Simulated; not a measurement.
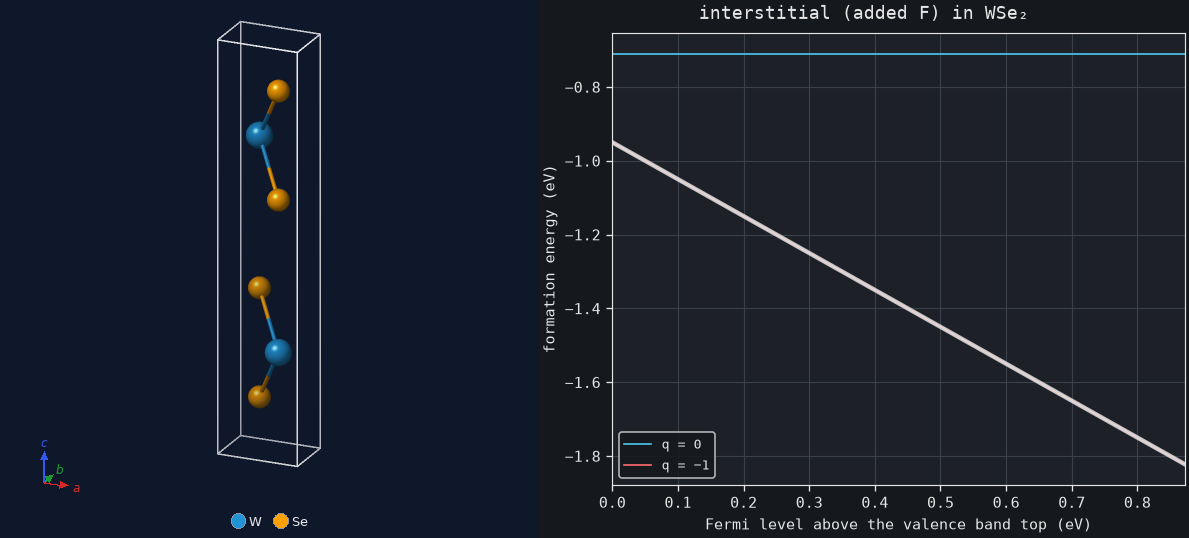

The figure shows the formation energy of each charge state against the Fermi level for interstitial (added F) in WSe₂. The thick line follows the lowest charge state; the axis spans the host's computed gap. The cell is drawn beside the plot.

Cell as given: a = 3.279 Å, b = 3.279 Å, c = 12.793 Å, α = 90.00°, β = 90.00°, γ = 120.00°; 6 atoms.

Computed with an electronic-structure code: charge states of a point defect in a periodic supercell, each relaxed, energies over the elements' standard states with the Fermi level at the host's valence band top, point-charge and potential alignment terms added, no band filling term, levels over that top; plane waves with PAW datasets; energies extrapolated to zero smearing. Level: PBE with D3(BJ), allowed.

host atoms in supercell 24; wave cutoff 420 eV; k mesh 3×3×2; occupations Gaussian; smearing width 0.01 eV; k shift (0, 0, 0.5) (mesh steps); start displacement 0.06 Å; defect kind interstitial; removed element none; added element F; defect place (0, 0, 0) (fraction of the host cell vector); host gap 0.872 eV; static dielectric xx yy zz (15.76, 15.76, 8.22).

At which Fermi levels does the stable charge change?

Answer. Of the charges run, −1 is the lowest at every Fermi level in the gap, so no transition level between them lies inside it.

Which charge is stable in p-type, intrinsic and n-type conditions?

Answer. Of the charges run, the lowest is −1 at the valence band top, −1 at mid-gap and −1 at the conduction band bottom, 0.87 eV higher.

What is the formation energy at mid-gap?

Answer. With the Fermi level at mid-gap the formation energy is −1.4 eV against the elements' standard states.

Limits of the calculation: charged cell in a neutralising background; coarse k mesh; fractional moment from partly filled bands; narrow smearing for a metal; odd k mesh can miss points on the zone edge; potential alignment in doubt; random start near the defect, other minima possible; small supercell; starting moments lost.

Wall time of the runs: PBE+D3(BJ) single point (24 atoms), 4.4 s on 4 threads of Intel Xeon 6975P-C (Granite Rapids); PBE+D3(BJ) relaxation (2 runs, 25 atoms), 1.8 to 11 min each on 4 threads of Intel Xeon Platinum 8259CL (Skylake/Cascade Lake). Launch command: `dft run input.yaml --threads 4 --pin off --max-ram 10240MiB --backend cpu --events-out ev --progress --plain --runs-dir out`. The times give a sense of scale, and aren't a controlled comparison. The machines were shared, and the program was a development build.
